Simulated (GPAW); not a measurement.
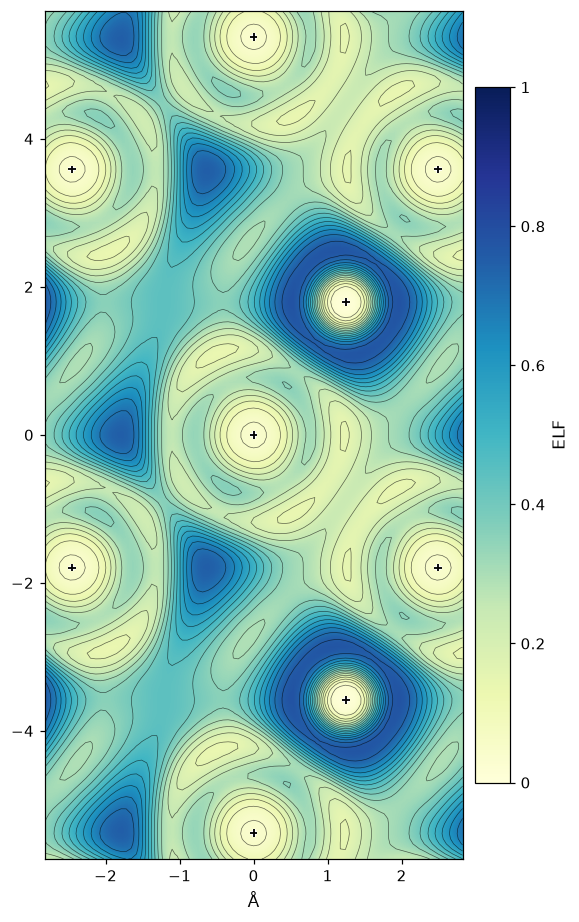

The ELF on a plane through atoms (crosses mark nuclei in the plane).

Theory: GPAW 26.7.0, Kohn-Sham DFT of a periodic cell, PBEsol, PAW data sets made by gpaw-setup for the functional.

Candidates:
A. Ta$_{2}$C, a = 3.11 Å, b = 3.11 Å, c = 4.95 Å, α = 90.00°, β = 90.00°, γ = 120.00°. Space group P-3m1; computed pressure about −3 GPa in this cell.
B. CoO, a = 3.02 Å, b = 3.02 Å, c = 4.21 Å, α = 90.00°, β = 90.00°, γ = 90.00°. Space group I4/mmm; computed pressure about −8 GPa in this cell; spin-polarised.
C. Cu, a = 2.50 Å, b = 2.50 Å, c = 24.58 Å, α = 90.00°, β = 90.00°, γ = 120.00°. Space group P-3m1; a structure from a database of computed crystals, not necessarily the ambient phase.

Which system is this?

Answer. Candidate A: Ta$_{2}$C on the (110) plane of the conventional cell, which holds Ta and C. Ta–C (2.18 Å): the ELF peaks at about 0.75 in the valence shell of C, 0.7 Å from its nucleus, and is about 0.30 at the midpoint. Ta–Ta (3.04 Å): the ELF is about 0.35 at the midpoint.

Cost: 3 timed runs behind this (PBEsol single point; inputs of 2 to 6 atoms) took 82 s to 5 min of wall time each, on one thread of Arm Neoverse V1 or Arm Neoverse V2. The hosts were shared, so the times are rough.
